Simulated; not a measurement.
```yaml
crystal:
  lattice:
    - [-4.78162, -4.60112, 7.47445]
    - [6.37549, -1.84045, 7.47445]
    - [-1.59387, 6.44156, 7.47445]
  atoms:
    - { symbol: W, position: [0.69401, 0.07783, 0.23011] }
    - { symbol: W, position: [0.00199, 0.00097, 0.00059] }
    - { symbol: W, position: [0.46124, 0.38401, 0.15337] }
    - { symbol: W, position: [0.92494, 0.77012, 0.30770] }
    - { symbol: W, position: [0.38497, 0.15416, 0.45860] }
    - { symbol: W, position: [0.84796, 0.53903, 0.61576] }
    - { symbol: W, position: [0.77248, 0.30826, 0.92367] }
    - { symbol: W, position: [0.23207, 0.69406, 0.07721] }
    - { symbol: W, position: [0.15559, 0.45947, 0.38283] }
    - { symbol: W, position: [0.61715, 0.84667, 0.53866] }
    - { symbol: W, position: [0.07944, 0.23123, 0.69359] }
    - { symbol: W, position: [0.54027, 0.61638, 0.84673] }
    - { symbol: W, position: [0.30968, 0.92450, 0.77096] }
    - { symbol: S, position: [0.09835, 0.48122, 0.63192] }
    - { symbol: S, position: [0.40410, 0.40270, 0.40199] }
    - { symbol: S, position: [0.86666, 0.78865, 0.55739] }
    - { symbol: S, position: [0.33014, 0.17403, 0.70838] }
    - { symbol: S, position: [0.79022, 0.55841, 0.86516] }
    - { symbol: S, position: [0.25140, 0.94768, 0.02136] }
    - { symbol: S, position: [0.17443, 0.70905, 0.32794] }
    - { symbol: S, position: [0.63388, 0.09695, 0.47969] }
    - { symbol: S, position: [0.56006, 0.86566, 0.78822] }
    - { symbol: S, position: [0.02543, 0.24972, 0.94520] }
    - { symbol: S, position: [0.48183, 0.63336, 0.09682] }
    - { symbol: S, position: [0.94401, 0.02050, 0.25081] }
    - { symbol: S, position: [0.71066, 0.32800, 0.17343] }
    - { symbol: S, position: [0.95635, 0.33933, 0.49582] }
    - { symbol: S, position: [0.26270, 0.26047, 0.25724] }
    - { symbol: S, position: [0.72682, 0.64837, 0.41733] }
    - { symbol: S, position: [0.18715, 0.03206, 0.57310] }
    - { symbol: S, position: [0.65000, 0.41747, 0.72614] }
    - { symbol: S, position: [0.11118, 0.80362, 0.87898] }
    - { symbol: S, position: [0.03362, 0.57268, 0.18491] }
    - { symbol: S, position: [0.49668, 0.95458, 0.33918] }
    - { symbol: S, position: [0.41839, 0.72630, 0.64894] }
    - { symbol: S, position: [0.88128, 0.11005, 0.80256] }
    - { symbol: S, position: [0.34065, 0.49629, 0.95459] }
    - { symbol: S, position: [0.80396, 0.87936, 0.10912] }
    - { symbol: S, position: [0.57409, 0.18663, 0.03061] }
    - { symbol: Cu, position: [0.18806, 0.16800, 0.11542] }
```

Spin-polarised.

Computed with DFT PBE, scalar-relativistic, plane waves, PAW.

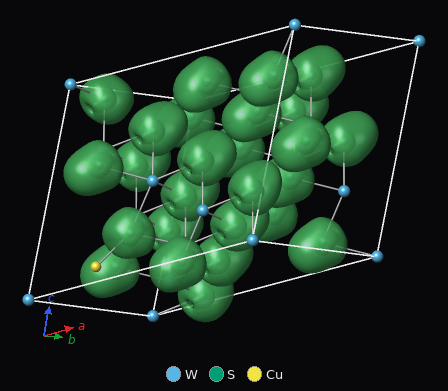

CuW$_{13}$S$_{26}$ (cell with a defect). Isosurface of the ELF at 0.7 (green), seen at an oblique angle. Only the valence region is drawn (cores and ρ < 0.01 e/Å³ removed). Sticks mark near contacts.

Core electrons are frozen (PAW), and the valence fields are smoothed inside the atomic spheres.

Describe the localisation domains.

The surface consists of 26 regions wrapped around S (the valence shell of each), counted in one cell of 40 atoms. Regions shared between cells count once. Along the contacts the grid gives the following. Cu–S (2.34 Å): the ELF peaks at about 0.90 in the valence shell of S, 0.8 Å from its nucleus, and is about 0.45 at the midpoint. W–S (2.41 Å): the ELF peaks at about 0.85 in the valence shell of S, 0.8 Å from its nucleus, and is about 0.50 at the midpoint.

Cost: the PBE relaxation behind this (40 atoms in its input) took 2.5 min on 4 threads of virtual AMD Turin (Zen 5), with a peak memory of 3.9 GiB. Launch command: `dft run input.yaml --threads 4 --pin off --max-ram 10240MiB --backend cpu --events-out ev --progress --plain --runs-dir out`. The host was shared, so the time is rough. The program was a development build.
